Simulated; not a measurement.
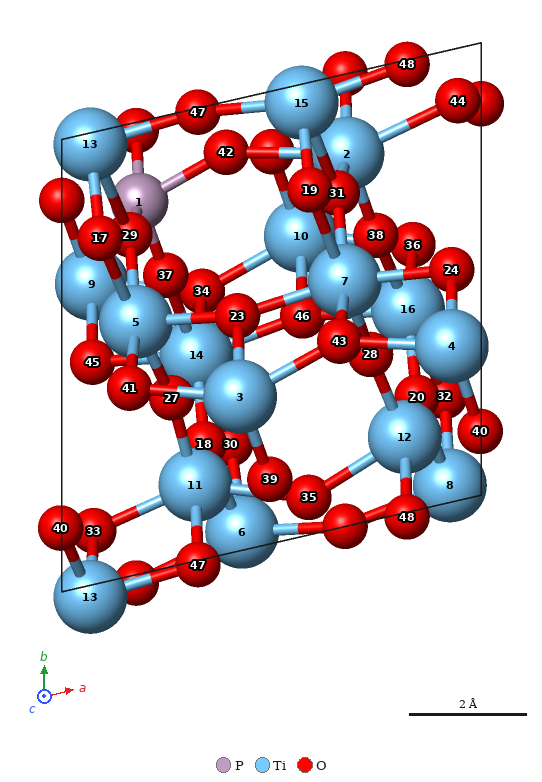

Fig. 1: The structure as given in the input (ball-and-stick view of the cell of the calculation, along the c axis; atoms are numbered from 1 in the order of the input). An atom can appear more than once, as a periodic image.

Ti$_{15}$PO$_{32}$ (charge +1): single-point calculation (part 1 of 3)

The run: single-point calculation of Ti$_{15}$PO$_{32}$ (defect cell, 48 atoms in the cell, total charge +1). Method and program: DFT PBE, scalar-relativistic, plane waves, PAW, spin-polarised.

The structure derives from a Materials Project entry. Figures and captions count atoms from 1; the log counts them from 0 in places.

### Output
```
Engine: dft, x86_64-unknown-linux-gnu
Pseudopotentials: kind: paw
Pseudopotential: P, paw, valence charge 5, recommended cutoff 420 eV (normal), P.paw
Pseudopotential: Ti, paw, valence charge 12, recommended cutoff 420 eV (normal), Ti.paw
Pseudopotential: O, paw, valence charge 6, recommended cutoff 420 eV (normal), O.paw
Functional definition: PBE
  parameter kappa = 0.804
  parameter beta = 0.06672455060314922
  exchange = pbe_x(kappa = kappa, mu = beta*pi^2/3)
  correlation = pbe_c(beta = beta)
Crystal: 48 atoms, lattice volume = 586.825 Å³
Basis set: ecut = 420 eV, 11453 PW (Γ), exchange–correlation on 108×108×144 points (8 copies of the dense FFT grid, shifted against one another)
Bands: 237, of which v1, the nominal top of the filled ones, is band 188 counted from 1 (187 counted from 0)
Symmetry: 1 space group operations
Space group: P1 (ITA 1), of the structure as read, at distance tolerance 8.4e-5 Å
Magnetic group: BNS 1.1 (UNI 1), of the structure as read, at distance tolerance 8.4e-5 Å
k-points: 4
Non-local potential: P, projectors of the file, l = 0: 2, l = 1: 2, l = 2: 2
Non-local potential: Ti, projectors of the file, l = 0: 3, l = 1: 2, l = 2: 3, l = 3: 1
Non-local potential: O, projectors of the file, l = 0: 2, l = 1: 2, l = 2: 1
PAW form: soft (Blöchl's): semilocal exchange-correlation on the pseudo side does not see the compensation charge
PAW one-centre angular grid: P, 110 points (default); XC on 64 Gauss nodes
PAW one-centre angular grid: Ti, 590 points (default); XC on 64 Gauss nodes
PAW one-centre angular grid: O, 110 points (default); XC on 64 Gauss nodes
Initial density: superposition of atomic densities (chi_scale 0.1, normalization cell, long waves kept (reshape's long-wave potential 0.43 eV rms))
Starting moments: Σ|m| = 1.2 μB on 6 of 48 sites
Initial wavefunctions: pseudopotential atomic-orbital guess
Functional: x = pbe(κ = 0.804, μ = 0.2195149727645171), c = pbe(β = 0.06672455060314922)
SCF iter   1: F=—  HF=-56488.780772 eV  |F-HF|=—  |Δ(HF+E_count)|=         —  Δρ=4.03e-2 (↑4.03e-2 ↓4.00e-2)  dr2=9.74e1  dr2_m=7.62e-2  M=0.725 μB ∫|m|=1.058 μB  β_m=0.30  ethr=3.10e-3  ⟨swp⟩=4.5  Hψ=7090  notcnv=0  defer=39
Mixer restart at iter 1: flushing history
preconditioner: auto → Kerker (q_TF=auto, 2.533 Å⁻¹)  [metal: Δε(μ)=0.001 eV  Ē_g=9.406 eV  σ=0.050 eV  W_gap=0.01  n_scr=158 (ndim 8)  ℏωp=24.5 eV  f_vac=0.045  D(μ)=17.40/eV (n_scr^D=124)]
spin=Collinear: Kerker preconditioning applied to the charge; magnetization (m = ρ↑ − ρ↓) channel mixes plain (no charge-response kernel on spin).
SCF iter   2: F=—  HF=-56477.750158 eV  |F-HF|=—  |Δ(HF+E_count)|=    1.10e1  Δρ=2.54e-2 (↑2.54e-2 ↓2.41e-2)  dr2=4.18e1  dr2_m=1.03e-1  M=0.035 μB ∫|m|=0.340 μB  β_m=0.49  ethr=3.10e-3  ⟨swp⟩=2.0  Hψ=3034  notcnv=0  defer=310
preconditioner: auto → Resta (q_TF=auto, 2.533 Å⁻¹)  ε∞=7.7  [insulator: Δε(μ)=0.103 eV  Ē_g=9.499 eV  σ=0.050 eV  W_gap=0.86  n_scr=158 (ndim 8)  ℏωp=24.5 eV  f_vac=0.045  D(μ)=3.38/eV (n_scr^D=10)  ε∞_Penn≈7.7]
spin=Collinear: Resta preconditioning applied to the charge; magnetization (m = ρ↑ − ρ↓) channel mixes plain (no charge-response kernel on spin).
SCF iter   3: F=—  HF=-56478.102928 eV  |F-HF|=—  |Δ(HF+E_count)|=   3.53e-1  Δρ=1.31e-2 (↑1.26e-2 ↓1.31e-2)  dr2=6.87e0  dr2_m=6.59e-3  M=0.000 μB ∫|m|=0.078 μB  β_m=0.58  ethr=3.10e-3  ⟨swp⟩=2.0  Hψ=3254  notcnv=0  defer=346
SCF iter   4: F=—  HF=-56479.992857 eV  |F-HF|=—  |Δ(HF+E_count)|=    1.89e0  Δρ=8.78e-3 (↑8.78e-3 ↓8.78e-3)  dr2=2.26e0  dr2_m=5.64e-4  M=0.000 μB ∫|m|=0.024 μB  β_m=0.55  ethr=1.83e-3  ⟨swp⟩=3.4  Hψ=3354  notcnv=0  defer=318
SCF iter   5: F=—  HF=-56479.816681 eV  |F-HF|=—  |Δ(HF+E_count)|=   1.76e-1  Δρ=3.74e-3 (↑3.74e-3 ↓3.72e-3)  dr2=5.02e-1  dr2_m=3.77e-4  M=0.000 μB ∫|m|=0.011 μB  β_m=0.63  ethr=6.01e-4  ⟨swp⟩=3.0  Hψ=2855  notcnv=0  defer=318
SCF iter   6: F=—  HF=-56479.851615 eV  |F-HF|=—  |Δ(HF+E_count)|=   3.49e-2  Δρ=1.95e-3 (↑1.95e-3 ↓1.94e-3)  dr2=1.64e-1  dr2_m=1.66e-4  M=0.000 μB ∫|m|=0.006 μB  β_m=0.63  ethr=1.34e-4  ⟨swp⟩=2.8  Hψ=3058  notcnv=0  defer=322
SCF iter   7: F=—  HF=-56479.870693 eV  |F-HF|=—  |Δ(HF+E_count)|=   1.91e-2  Δρ=1.17e-3 (↑1.12e-3 ↓1.17e-3)  dr2=4.78e-2  dr2_m=8.75e-5  M=0.000 μB ∫|m|=0.006 μB  β_m=0.67  ethr=4.36e-5  ⟨swp⟩=2.0  Hψ=2782  notcnv=0  defer=322
SCF iter   8: F=—  HF=-56479.898895 eV  |F-HF|=—  |Δ(HF+E_count)|=   2.82e-2  Δρ=7.32e-4 (↑7.17e-4 ↓7.32e-4)  dr2=1.37e-2  dr2_m=2.01e-5  M=0.000 μB ∫|m|=0.004 μB  β_m=0.67  ethr=1.27e-5  ⟨swp⟩=2.0  Hψ=2701  notcnv=0  defer=322
SCF iter   9: F=—  HF=-56479.909014 eV  |F-HF|=—  |Δ(HF+E_count)|=   1.01e-2  Δρ=3.45e-4 (↑3.36e-4 ↓3.45e-4)  dr2=3.72e-3  dr2_m=4.43e-6  M=0.000 μB ∫|m|=0.002 μB  β_m=0.67  ethr=3.65e-6  ⟨swp⟩=2.0  Hψ=2737  notcnv=0  defer=322
SCF iter  10: F=—  HF=-56479.911360 eV  |F-HF|=—  |Δ(HF+E_count)|=   2.35e-3  Δρ=1.79e-4 (↑1.79e-4 ↓1.75e-4)  dr2=9.73e-4  dr2_m=7.56e-7  M=0.000 μB ∫|m|=0.001 μB  β_m=0.68  ethr=9.89e-7  ⟨swp⟩=2.0  Hψ=2653  notcnv=0  defer=322
SCF iter  11: F=—  HF=-56479.912121 eV  |F-HF|=—  |Δ(HF+E_count)|=   7.61e-4  Δρ=8.42e-5 (↑8.38e-5 ↓8.42e-5)  dr2=2.07e-4  dr2_m=1.46e-7  M=0.000 μB ∫|m|=0.001 μB  β_m=0.73  ethr=2.59e-7  ⟨swp⟩=2.0  Hψ=2706  notcnv=0  defer=322
SCF iter  12: F=—  HF=-56479.912356 eV  |F-HF|=—  |Δ(HF+E_count)|=   2.35e-4  Δρ=5.47e-5 (↑5.47e-5 ↓5.45e-5)  dr2=8.39e-5  dr2_m=9.22e-9  M=0.000 μB ∫|m|=0.000 μB  β_m=0.71  ethr=5.50e-8  ⟨swp⟩=2.0  Hψ=2742  notcnv=0  defer=322
SCF iter  13: F=—  HF=-56479.912324 eV  |F-HF|=—  |Δ(HF+E_count)|=   3.12e-5  Δρ=2.30e-5 (↑2.30e-5 ↓2.30e-5)  dr2=1.63e-5  dr2_m=4.45e-10  M=0.000 μB ∫|m|=0.000 μB  β_m=0.74  ethr=2.23e-8  ⟨swp⟩=2.0  Hψ=2747  notcnv=0  defer=322
SCF iter  14: F=—  HF=-56479.912334 eV  |F-HF|=—  |Δ(HF+E_count)|=   9.84e-6  Δρ=1.59e-5 (↑1.59e-5 ↓1.58e-5)  dr2=6.57e-6  dr2_m=3.74e-10  M=0.000 μB ∫|m|=0.000 μB  β_m=0.67  ethr=4.33e-9  ⟨swp⟩=2.0  Hψ=2835  notcnv=0  defer=322
SCF iter  15: F=—  HF=-56479.912335 eV  |F-HF|=—  |Δ(HF+E_count)|=   1.02e-6  Δρ=5.51e-6 (↑5.51e-6 ↓5.43e-6)  dr2=8.41e-7  dr2_m=4.37e-10  M=0.000 μB ∫|m|=0.000 μB  β_m=0.72  ethr=1.75e-9  ⟨swp⟩=2.0  Hψ=2752  notcnv=0  defer=322
SCF iter  16: F=—  HF=-56479.912336 eV  |F-HF|=—  |Δ(HF+E_count)|=   5.53e-7  Δρ=3.70e-6 (↑3.69e-6 ↓3.70e-6)  dr2=3.99e-7  dr2_m=9.14e-11  M=0.000 μB ∫|m|=0.000 μB  β_m=0.66  ethr=2.24e-10  ⟨swp⟩=2.2  Hψ=2724  notcnv=0  defer=322
SCF iter  17: F=-56479.912336 eV  HF=-56479.912336 eV  |F-HF|=1.71e-8  |Δ(HF+E_count)|=   7.10e-8  Δρ=1.81e-6 (↑1.81e-6 ↓1.81e-6)  dr2=9.38e-8  dr2_m=2.56e-11  M=0.000 μB ∫|m|=0.000 μB  ethr=2.66e-11  ⟨swp⟩=14.0  Hψ=10743  notcnv=0
SCF 1 converged in 17 iterations: F = -56479.912336 eV  dr2 = 9.38e-8
  greatest PAW one-centre occupation: 0.999 electrons in one spin orbital (limit 2), on the Ti atom at site 6 (counted from 0), in its partial waves of l = 0
```

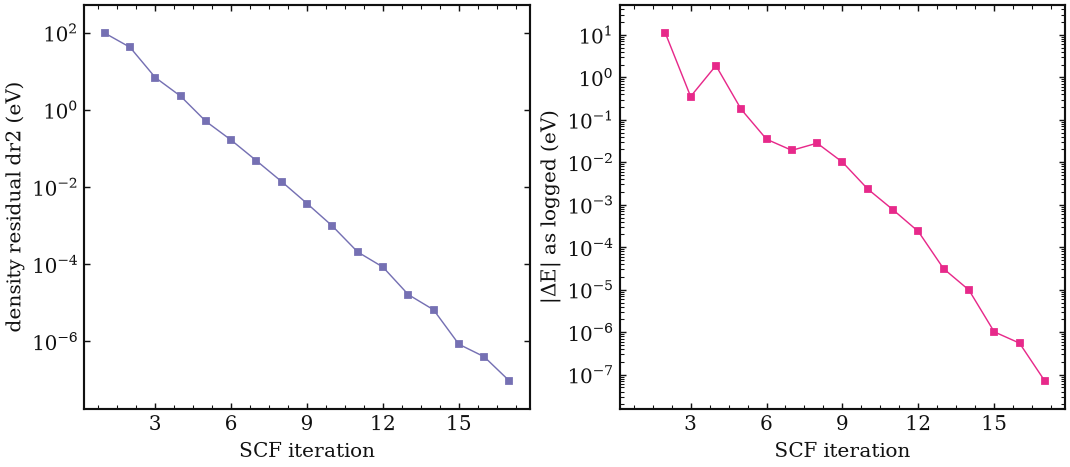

Fig. 2: Convergence of the self-consistent field: density residual dr2 and size of the energy change against the SCF iteration. The residual falls at every step.

```
WARN: the starting moments were not kept: the SCF closed with an absolute magnetisation of 9.4e-6 μB, where they sum to 1.2 μB in size (6 sites). That is at most 0.1 of that sum. Measured as dr2_m measures the in/out step, that magnetisation stands 4.7e-12 eV from none, at or under the dr2_threshold of 1.0e-7 eV: it is no larger than a step whose dr2_m would equal this threshold. The system may hold no moment; this SCF shows only that its start led to no more than that. To try another start: raise the starting moments (crystal.atoms[].spin, magnetization.per_species, magnetization.initial_magnetization, or on a non-collinear deck that types none of these the spinor_matrix: blocks that start its atoms; where the total moment is fixed, keep their sum and leave initial_magnetization as it is; typed ones take the place of any that the run laid by itself, positive ones on a crystal's lanthanoids without a Hubbard term where scf.initial_density.shell_occupations: [] is typed) or, if the notice of its spin-set hold's release reads "site moments contracting" or "site moments show no strong build", lengthen the hold (scf.mixing.spin_hold: { on: { confirm: 4 } }). Each may lead to a state that holds a moment. A second SCF, from the converged charge density, with the starting moments and any scf.initial_density.shell_occupations laid on it anew, would have followed, and was not run: the deck does not ask for one (magnetization.retry_lost_moments is false, the default). To let it run, set magnetization.retry_lost_moments: true and run the deck again, where that key's refused combinations let it; where memory then withholds it, that run's warning says so.
SCF converged after 17 iterations
Magnetization: 0.0000 μB (188.0000 up, 188.0000 down)
Absolute magnetization: 0.0000 μB (∫|ρ↑−ρ↓|, with the PAW one-centre terms)
Spin contamination: 0.0000 ħ² per cell (⟨S²⟩ above its minimum at these occupations)
Per-site moments (μB) at R_I (Å): [(-1.9601680649830502e-7, 0.6420777899350626), (-2.3576448632245865e-7, 0.7229022358555909), (-1.788014077380585e-8, 0.7309695922072517), (-2.4892849361030137e-8, 0.7371910490901944), (-1.4753849389755224e-7, 0.7613183135022416), (-2.312923971604733e-7, 0.7604797641836083), (-4.2037187036925354e-8, 0.7650745163685048), (-2.2746106864382803e-7, 0.7662497437454144), (-7.746174293711506e-8, 0.7401559035545655), (-6.708074469167584e-8, 0.7397476093822096), (-7.331590472894926e-8, 0.7347706969621167), (-3.582090809244958e-8, 0.7298212380870538), (-3.803009598875791e-8, 0.7513686347426434), (-2.753765460301476e-7, 0.7759294331145021), (-1.5473560109651464e-8, 0.7713898037062729), (-1.0976275552873663e-7, 0.774608271144113), (6.275950092501404e-8, 0.7840440519035111), (1.5025076872235723e-7, 0.7759294331145021), (2.4371493819597602e-8, 0.7743393147366289), (4.7101701177626126e-8, 0.774608271144113), (4.452242736312375e-7, 0.7152212629082483), (1.2926667368443345e-7, 0.800649959450545), (6.409285023191396e-8, 0.8009388780768402), (6.914172059336191e-8, 0.8029627024916708), (1.4382758574328678e-7, 0.7401559035545655), (1.3473960912716997e-7, 0.7397476093822096), (1.1571070169138143e-7, 0.7347706969621167), (2.4301046639304405e-8, 0.7298212380870538), (2.8135696059240056e-7, 0.6880246964888562), (1.0510446665225859e-7, 0.7772808508896571), (8.755827117737e-8, 0.7698972726116371), (8.74460016943186e-8, 0.7735779027405428), (1.0567820103714438e-8, 0.7953390049675817), (5.687169455018372e-8, 0.810432647559594), (3.233814930161511e-8, 0.8190667612292687), (1.905013103342821e-8, 0.8139899098302975), (6.764529391325338e-7, 0.6420777899350626), (1.637141489518908e-7, 0.7229022358555909), (1.8336746144136445e-9, 0.7309695922072517), (2.1657081919240583e-8, 0.7371910490901944), (2.407387080681435e-8, 0.7996400088316953), (5.628713595440116e-7, 0.7270820296285557), (4.65247775793739e-9, 0.8150335412931186), (5.782762577876821e-7, 0.7251247585069518), (1.8519404129299598e-7, 0.7985234171388088), (1.7842617645702996e-7, 0.8033029753099612), (2.5830938606279524e-8, 0.7974172635708916), (1.662893997490104e-8, 0.7967030169914321)]
Free energy (F): -56479.912336 eV
Harris-Foulkes:  -56479.912336 eV  (|F-HF|=1.71e-8)
Internal energy: -56479.912336 eV  (E = F + TS)
E sigma→0 (E₀):  -56479.912336 eV
Fermi energy:    7.362413 eV
--- Per-component energies (eV) ---
  E_band       = -3839.392939
  E_kinetic    = 9728.341005
  E_local      = -30794.334365  (includes V_loc(G=0)·N_el)
  E_nonlocal   = 1599.293156
  E_hartree    = 12086.323900
  E_xc         = -3884.126934
  E_vxc        = -4901.500505  (∫ρ·V_xc dr)
  E_paw        = -21296.600449  (= ΣΔE_a)
  E_vpaw       = -3643.920960  (= ΣTr[D̂ρ^β])
  E_aug_tail   = 0.080317  (compensation charges beyond the density's cutoff)
  E_ewald      = -23918.888966
  E_smearing   = -0.000000  (= −TS)
  E_closure    = 0.000000  (closes the sum)
  E_deformation_potential = 15.825692  (in the stress; not in F)
  Σ components = -56479.912336   (vs F -56479.912336, Δ=0.00e0)
```

Cost: the run behind this (48 atoms in its input) took 98 s of wall time on 4 threads of AMD EPYC 9R45 (Zen 5), with a peak memory of 3 GiB. Command: `dft run input.yaml --threads 4 --pin off --max-ram 10240MiB --backend cpu --events-out ev --progress --plain --runs-dir out`. The host was shared with other jobs. The program was a development build.
